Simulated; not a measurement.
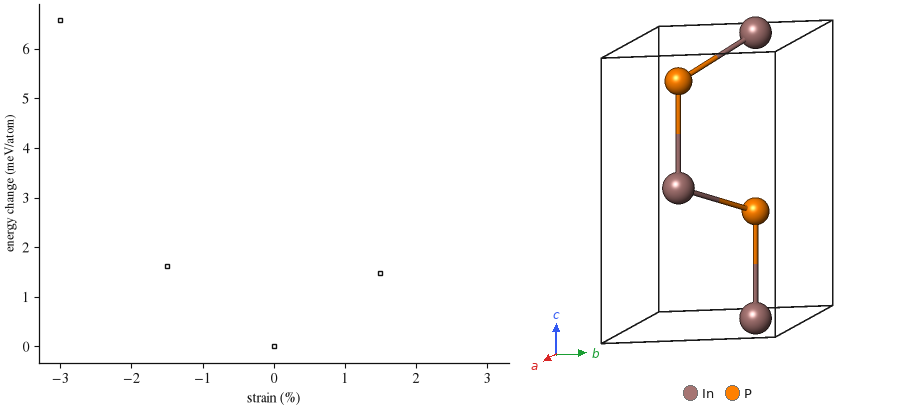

Plotted: energy change against strain for InP, space group P6_3mc (No. 186). The cell is drawn beside the plot.

Cell as given: a = 4.206 Å, b = 4.206 Å, c = 6.905 Å, α = 90.00°, β = 90.00°, γ = 120.00°; 4 atoms.

Method: energy, stress and cell of a relaxed crystal along a series of strains, atoms and what the cell freedom names relaxed within the symmetry; plane waves with PAW datasets, Γ-centred k mesh; energies extrapolated to zero smearing. Level: PBE, no spin polarisation.

- wave cutoff: 420 eV
- k mesh: 12×12×6
- occupations: Gaussian
- smearing width: 0.02 eV
- strain kind: uniaxial along a
- cell freedom: lengths b and c free, angles held

The point at strain 3.0 % is left out of the plot. What does the calculation give there?

```csv
strain (%),energy change (meV/atom)
3.0,5.86
```

Caveats: a crossing between the sampled k points may be missed.

Cost: 5 timed runs behind this (inputs of 4 atoms) needed 14 s to 4.2 min of wall time each (median 4 min), on one thread of AMD EPYC 7R43 (Zen 3) or Intel Xeon Platinum 8488C (Sapphire Rapids). The hosts were shared with other jobs. The program was a development build.
